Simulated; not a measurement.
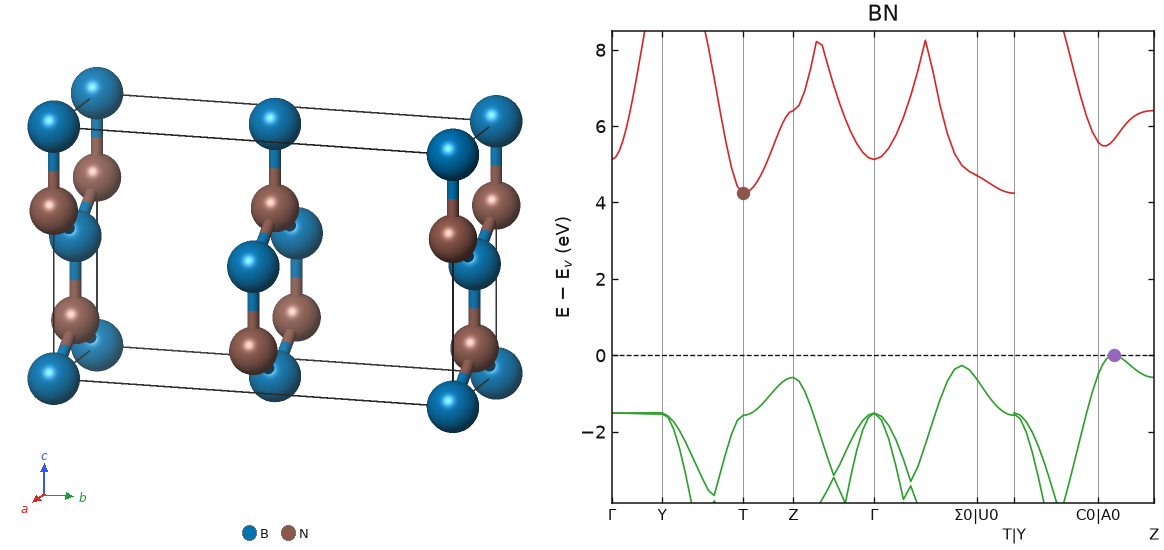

What does this figure show?

Band structure of BN, space group Fmm2, 2 atoms in the cell, beside the structure. Computed with an electronic-structure code: DFT r2SCAN, scalar-relativistic, plane waves, PAW, no spin polarisation, 12×12×12 k mesh, 500 eV cutoff, Gaussian smearing of 0.02 eV. Energies are counted from the top of the valence band.

The bands leave a gap. The gap along this path is 4.24 eV and indirect, from the valence-band top between A0 and Z to the conduction-band bottom at T; the smallest direct gap is 5.19 eV, between Γ and Σ0. The direct gaps are 6.99 eV at Z, 5.82 eV at T and 6.64 eV at Γ.

Run time: the r2SCAN single point behind this (2 atoms in its input) took 60 s (wall time) on one thread of AMD EPYC 7R43 (Zen 3), with a peak memory of 0.5 GiB. The host was shared with other jobs. The program was a development build.
